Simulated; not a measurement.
# Li$_{3}$Pb: what the electrons do

Space group I4/mmm. The cell comes from a database of computed structures, not from a measurement.

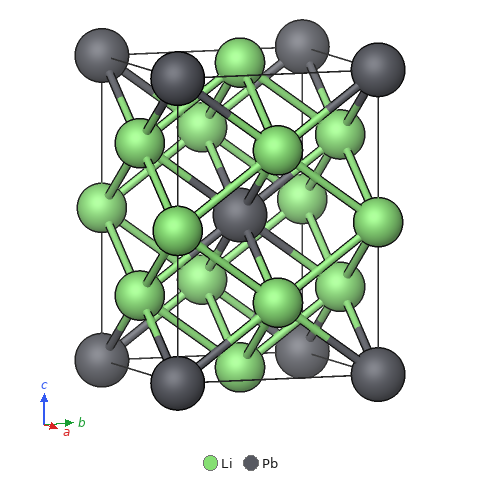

The conventional cell.

Input file:

```
crystal:
  lattice:
    - [4.67148546, 0.0, 0.0]
    - [0.0, 4.67148546, 0.0]
    - [-2.33574273, -2.33574273, 3.34429219]
  atoms:
    - { symbol: Li, position: [0.25, 0.75, 0.5] }
    - { symbol: Li, position: [0.75, 0.25, 0.5] }
    - { symbol: Li, position: [0.5, 0.5, 0.0] }
    - { symbol: Pb, position: [0.0, 0.0, 0.0] }
basis:
  ecutwfc: 500
  fft_grid_basis: typed
kpoints:
  mp_grid: { grid: [10, 10, 10] }
hamiltonian:
  xc: r2scan
scf:
  occupations: { method: gaussian, width: 0.05 }
output:
  forces: true
  stress: true
  eigenvalues: true
  bader: true
  write_density: true
  volumetric_format: npy
  elf: true
```

Command:

```sh
dft run input.yaml --threads 1 --pin off --max-ram 2560MiB --backend cpu --events-out ev --progress --plain --runs-dir out
```

The picture shows the conventional cell (a = 4.67 Å, b = 4.67 Å, c = 6.69 Å, α = 90.00°, β = 90.00°, γ = 90.00°).

These are results of an electronic-structure code, DFT r2SCAN, scalar-relativistic, plane waves, PAW, not measurements.

Core electrons are frozen (PAW), so the maps are meaningful between the atoms, not at the nuclei.

Part 1: Bonding charge

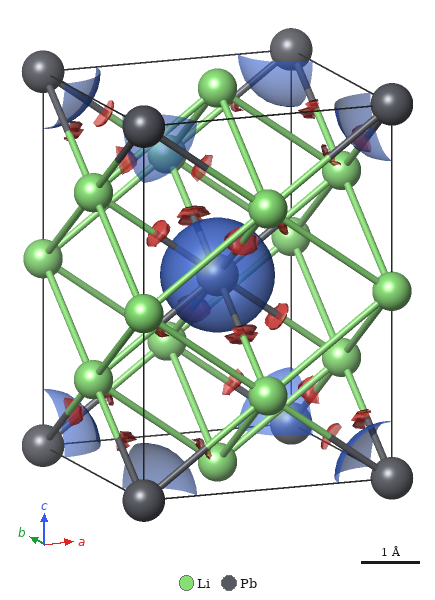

Deformation density (self-consistent density less superposed neutral spherical atoms): red surfaces at +0.02 and blue ones at −0.02 e/Å³, in the conventional cell seen slightly off an axis (the regions close to the nuclei are left out). Cores are masked to 0.8 Å (Li) and 0.9 Å (Pb).

Describe the bonding charge.

Li–Li (2.87 Å): Δρ is −0.010 e/Å³ at the midpoint.
Li–Pb (2.87 Å): Δρ is +0.02 e/Å³ at the midpoint.
Over the whole cell, outside the masked cores, the largest gain, 0.02 e/Å³, lies 1.4 Å from a lithium nucleus and 1.5 Å from a lead one, and the largest loss lies at the edge of the masked core of Pb.
The rearranged charge, half the integral of |Δρ|, is about 0.10 e an atom.
Bader charges: Li +0.85 and Pb −2.54 e. Among metals such charges hang on how the charge between the atoms is shared out.

Part 2: Moving an atom

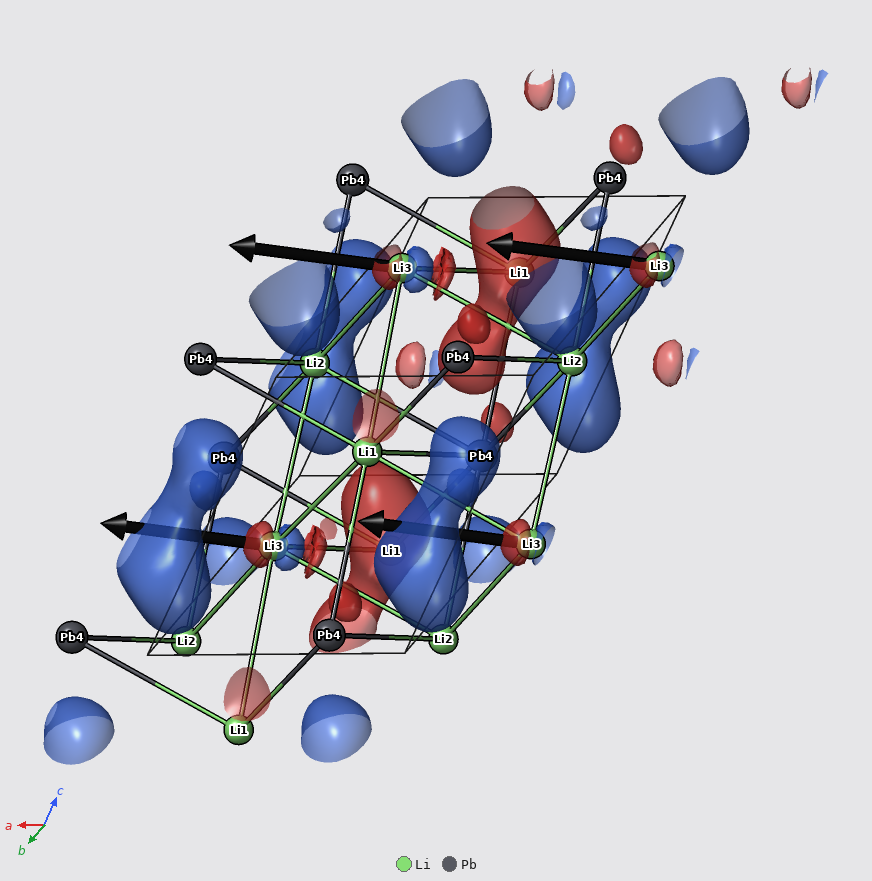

Li3 was moved by 0.05 Å roughly along [1 1 1] in the axes of the cell drawn (arrow, not to scale). Change of the density less the rigid motion of the neutral atom's own density: blue surfaces at +0.0006 and red ones at −0.0006 e/Å³, in the cell of the calculation (origin moved) seen at an oblique angle.

Describe the electronic response.

About 0.01 e is rearranged in the cell. Outside the cores the largest gain, 0.001 e/Å³, lies 1.5 Å from a lead nucleus and 1.8 Å from a lithium one, and the largest loss lies there too, on other sides.

How much does the computed force on the atom change?

The force on it changes by 0.08 eV/Å along the move, against it: a stiffness of about 1.7 eV/Å² for this sublattice shift.

Part 3: Taking out a sublattice

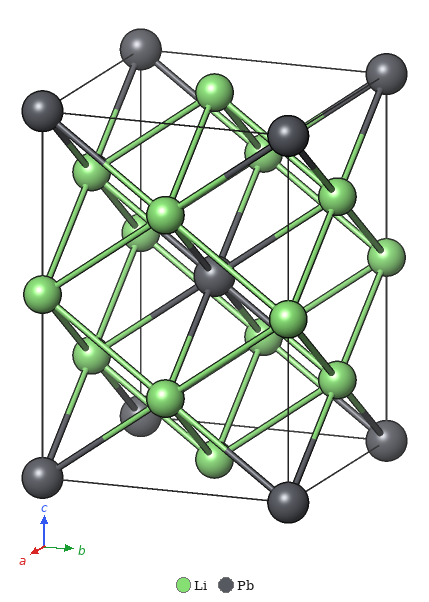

*Density of the crystal less the densities of its Li sublattice and of the rest (Pb), each computed alone with the atoms in place (the rest without spin, the Li sublattice without): blue surfaces at +0.03, none at −0.03 e/Å³, in the conventional cell seen slightly off an axis (the regions close to the nuclei are left out). Cores are masked to 0.8 Å (Li) and 0.9 Å (Pb).*

Which way does charge flow, and where does it go?

Over the whole cell, outside the masked cores, the largest gain, 0.03 e/Å³, lies 1.3 Å from a lead nucleus and 1.5 Å from a lithium one, and the largest loss lies at the edge of the masked core of Pb.
About 0.2 e is rearranged for each Li atom.
By Bader's partition Li carries +0.85 e, so it gives electrons to the rest. Among metals such charges hang on how the charge between the atoms is shared out.

How much energy binds the Li sublattice to the rest, with both frozen?

E(crystal) − E(Li sublattice) − E(rest) is −1.3 eV for each Li atom (negative: bound). The references are the frozen sublattices, not the elements, so this isn't a formation energy. A moment in a sublattice run without spin would make it less negative.

Part 4: Change of volume

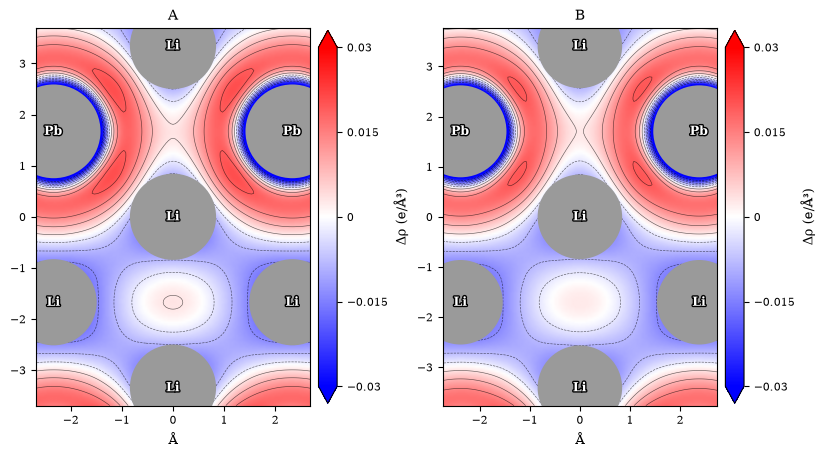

Li$_{3}$Pb: deformation density on the (010) plane of the conventional cell at two volumes, with the same fractional coordinates and one colour scale. Grey discs cover the cores. Panel B has 106 % of the volume of panel A.

How do bonds, bonding charge and pressure respond to this change of volume?

From A to B, Li–Pb goes from 2.87 to 2.93 Å, and Δρ at its midpoint stays at +0.02 e/Å³.
- The pressure is 0.4 GPa in A and −1.1 GPa in B.
- The rearranged charge is 0.10 e an atom in A and 0.10 e in B.

Part 5: Putting it together

The two pressures give a mean stiffness −ΔP/Δln V of about 26 GPa over this range, with the atoms held at their fractional positions.

Timing: 5 timed runs behind this needed 26 s to 4.8 min of wall time each (median 75 s), on one thread of Arm Neoverse N1. The hosts were shared with other jobs. The program was a development build.
